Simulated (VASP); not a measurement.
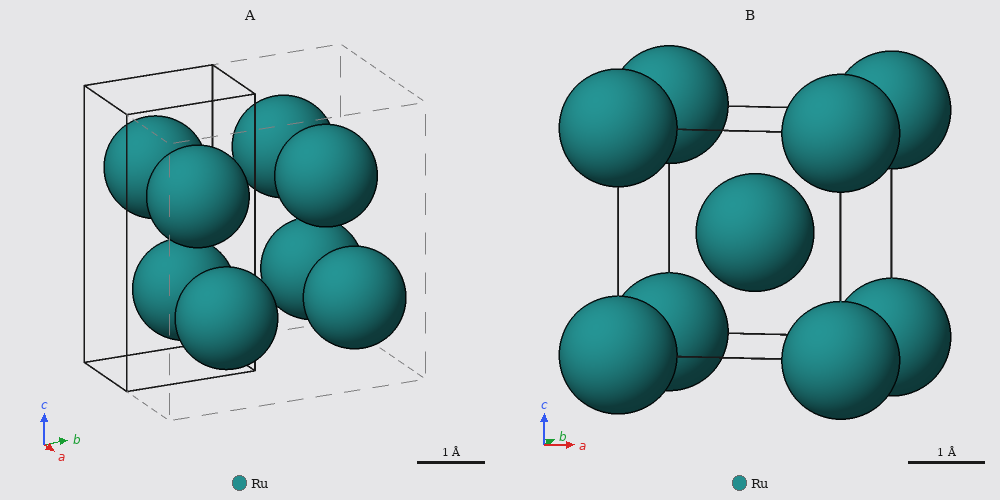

Two structures of Ru, each relaxed (cell and atoms) at zero pressure; conventional cells in solid outline, small ones repeated, each panel with its own scale. Alike in all runs: VASP 6.6.1; functional PBEsol; VASP's PAW PBE potentials, release 64 (Ru_pv); cutoff 600 eV; occupations gaussian, width 0.1 eV; no spin polarisation; no spin-orbit coupling.

Question: Name the structure in each panel.

Answer: A: hexagonal close-packed (Mg type), P6₃/mmc; B: body-centred cubic (W type), Im-3m.

Question: Rank them by energy, lowest first.

Answer: A, then B (+666 meV/atom), static energies at zero smearing.

Question: Collect the results in a table.

Answer:
| panel | space group | E − E(lowest) (meV/atom) | volume (Å³/atom) |
| --- | --- | --- | --- |
| A | P6₃/mmc | 0 | 13.3 |
| B | Im-3m | 666 | 13.7 |

The starts are database entries or structure types tried for this composition, and the most stable form need not be among them.

Cost: of two timed runs behind this (PBEsol cell relaxation), the shorter needed 44 s of wall time and the longer 3.9 min, on one MPI rank of Intel Xeon 6975P-C (Granite Rapids) or Intel Xeon Platinum 8488C (Sapphire Rapids). Launch command: `mpirun -np 1 vasp_std > vasp.out`. The hosts were shared with other jobs.
